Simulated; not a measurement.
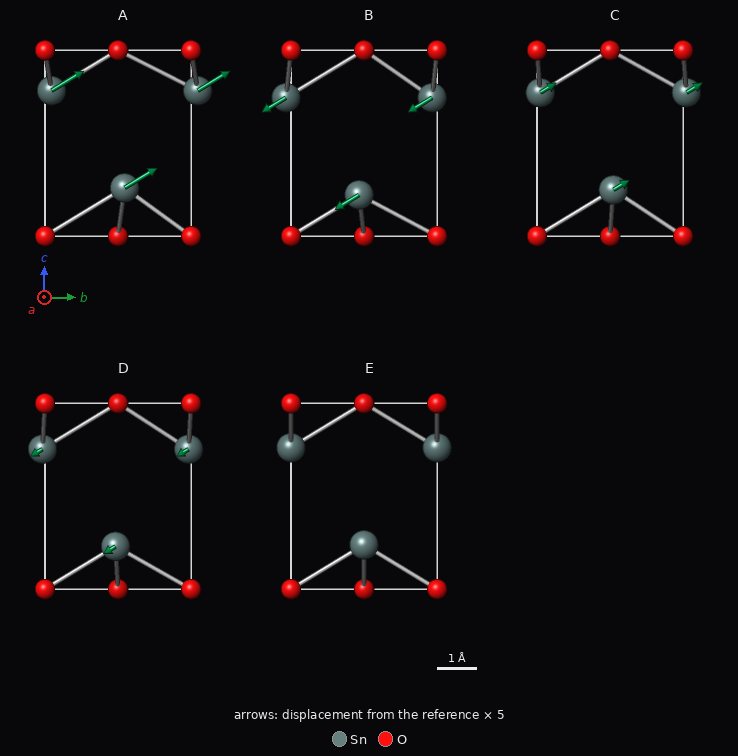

Energy scan for solid SnO (P4/nmm), in which the whole Sn sublattice is shifted rigidly, towards the nearest copy of atom 3 (O) at 2.224 Å, all else fixed. Style: ball-and-stick. Shown: the cell of the calculation, repeated 2 × 1 × 1 with one cell outlined, along the a axis. Green arrows: displacements from the reference.

Computed with DFT PBE, scalar-relativistic, plane waves, PAW. (plane-wave cutoff 420 eV; k-point mesh 12 × 12 × 10; occupations gaussian; smearing width 0.15 eV; no spin polarisation). Energies (free energies at the smearing named) are counted from the cell as listed in its source, which wasn't relaxed.

### Rank the frames from lowest to highest energy.

Lowest first: E (the displacement 0.00 Å, 0.0 meV/cell), D (the displacement 0.075 Å, 27.4 meV/cell), C (the displacement −0.10 Å, 49.1 meV/cell), B (the displacement 0.15 Å, 113.3 meV/cell), A (the displacement −0.20 Å, 208.5 meV/cell). Over the whole scan: the lowest computed point lies at the displacement 0.00 Å (0.0 meV/cell). The end points stand at 208.5 meV/cell (−0.20 Å) and 208.5 meV/cell (0.20 Å). A fit over the points gives a curvature at zero of about 9.7 eV/Å² per cell. The well is symmetric. At the highest point the shortest interatomic distance is 2.02 Å, against 2.22 Å in the reference. The distortion takes the space group from P4/nmm to Pm.

Limits of the set-up: without a dispersion correction the spacing of layers or molecules that only dispersion holds together is unreliable.

Timing: 9 of the runs behind this (PBE single point; inputs of 4 atoms) needed 9.9 to 65 s of wall time each (median 48 s), on one thread of Intel Xeon 6975P-C (Granite Rapids) or Intel Xeon Platinum 8375C (Ice Lake). Launch command: `dft run input.yaml --threads 1 --pin off --max-ram 2560MiB --backend cpu --events-out ev --progress --plain --runs-dir out`. The hosts were shared, so the times are rough. The program was a development build.
